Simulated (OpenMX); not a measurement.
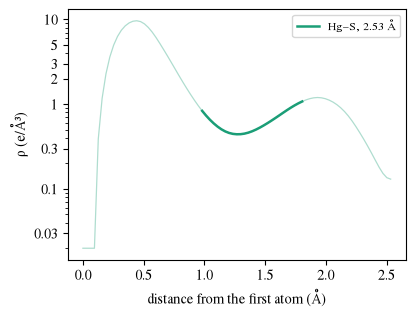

Figure 1: HgS. Valence charge density (pseudo) along straight lines between neighbouring atoms. Thin, pale parts lie inside the atomic spheres.

Space group F-43m.

Theory: Kohn-Sham DFT of a periodic cell, LDA, spin-orbit coupling, OpenMX 2013 LDA set (OpenMX 3.8.5).

In a pseudopotential calculation such maps are meaningful between the atoms, not at the nuclei.

### What can be read from the curves?

Hg–S (2.53 Å): the density is about 0.44 e/Å³ at the midpoint.

The LDA band structure with spin-orbit coupling behind this (2 atoms in its input) needed 3 min on one thread of Intel Xeon 6975P-C (Granite Rapids). The host was shared with other jobs, which can slow a run.
